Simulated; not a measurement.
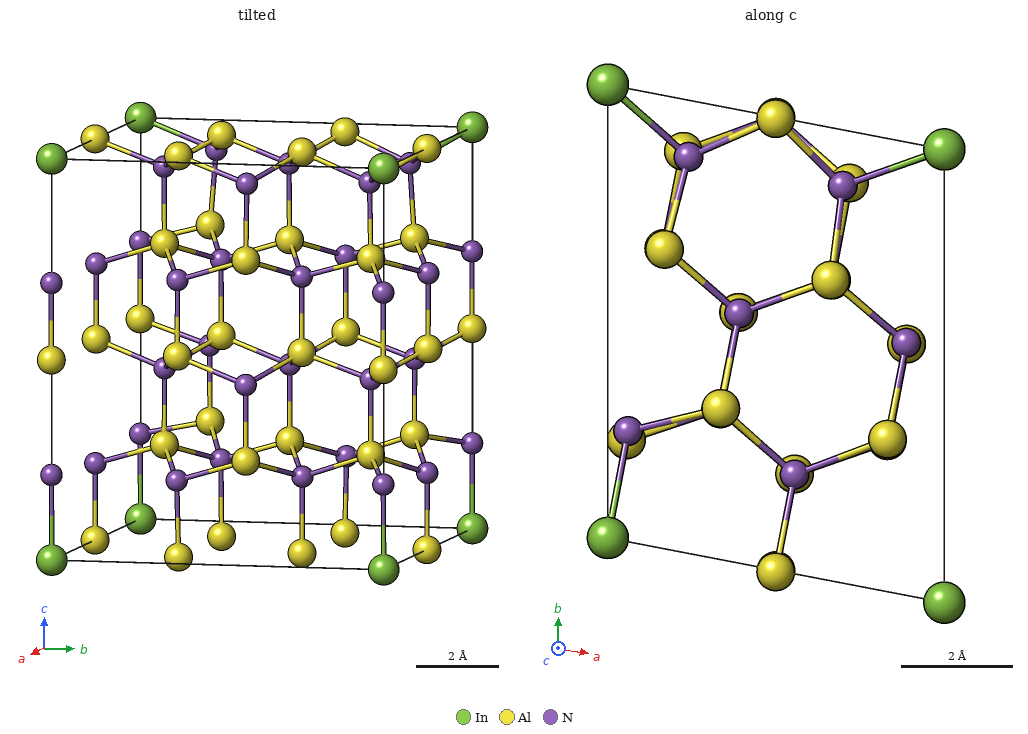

View slightly off an axis and along the c axis, drawn as a ball-and-stick model. The cell (the run's own, in a reduced setting) is outlined; an atom on or near a face, edge or corner is repeated at each equivalent position.

Notes on the structure:

The solid is Al$_{23}$InN$_{24}$. All rotations and mirrors are lost; the group is P1. The cell holds 48 atoms (23 Al, 1 In, 24 N), Z = 1. Each In atom has four N in a tetrahedral arrangement at about 2.1 Å around it. The neighbours of Al are four N in a distorted tetrahedral arrangement at about 1.8 to 1.9 Å. The bonds build a three-dimensional framework.

Starting structure: a structure as deposited in the Crystallography Open Database, repeated into a supercell with a point defect put in. The atoms were relaxed in a fixed cell with DFT, PBE, plane-wave PAW, scalar-relativistic, frozen cores.

At this level of theory the cell isn't at rest (compressed, at 8 GPa), so its distances can differ from those at equilibrium, the more so the softer the solid.

Run time: the run behind this (48 atoms in its input) took 2.9 min on 4 threads of Intel Xeon Platinum 8259CL (Skylake/Cascade Lake), with a peak memory of 2.7 GiB. The host was shared with other jobs. The program was a development build.
